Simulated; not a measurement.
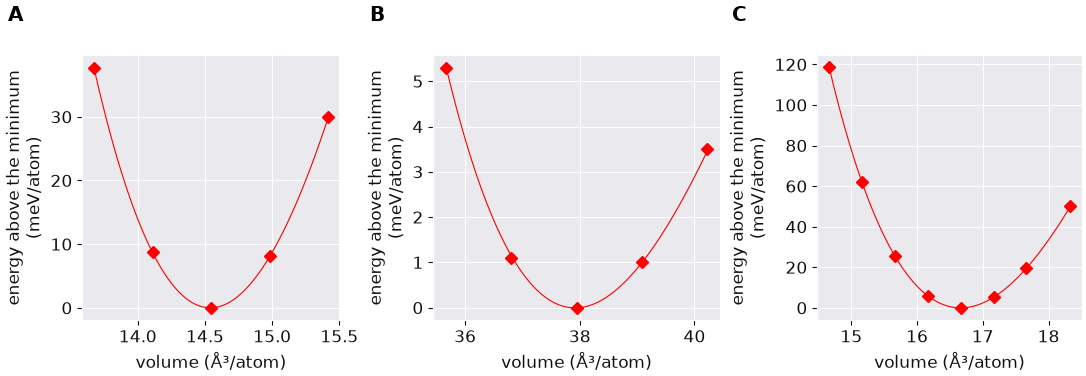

Each panel shows the energy above the minimum against volume for one of these solids: Ag, P6_3/mmc (No. 194); I, Fmmm (No. 69); Pd, Fm-3m (No. 225).

Calculation: third-order Birch-Murnaghan fit to density functional energies at scaled volumes of the given relaxed cell, shape and atoms relaxed at each volume (as far as symmetry leaves them free); energies count from the fitted minimum; plane waves with PAW datasets, Γ-centred k mesh. Level: PBEsol, no spin polarisation.

Question: Match the panels to the solids.

Answer: A is Pd (energy above the minimum from 0.0 meV/atom to 37.7 meV/atom, V0 14.54 Å³/atom, B0 205 GPa); B is I (energy above the minimum from 0.0 meV/atom to 5.3 meV/atom, V0 37.92 Å³/atom, B0 10.1 GPa); C is Ag (energy above the minimum from 0.0 meV/atom to 118.5 meV/atom, V0 16.66 Å³/atom, B0 119 GPa).

For I, limits of the calculation: no spin polarisation, a magnetic state may lie lower; pressure derivative unusual.

Run times: 18 of the runs behind this needed 1.9 s to 1.9 min of wall time each (median 26 s), on one thread of various AMD EPYC, Arm Neoverse and Intel Xeon processors. The hosts were shared with other jobs. The program was a development build.
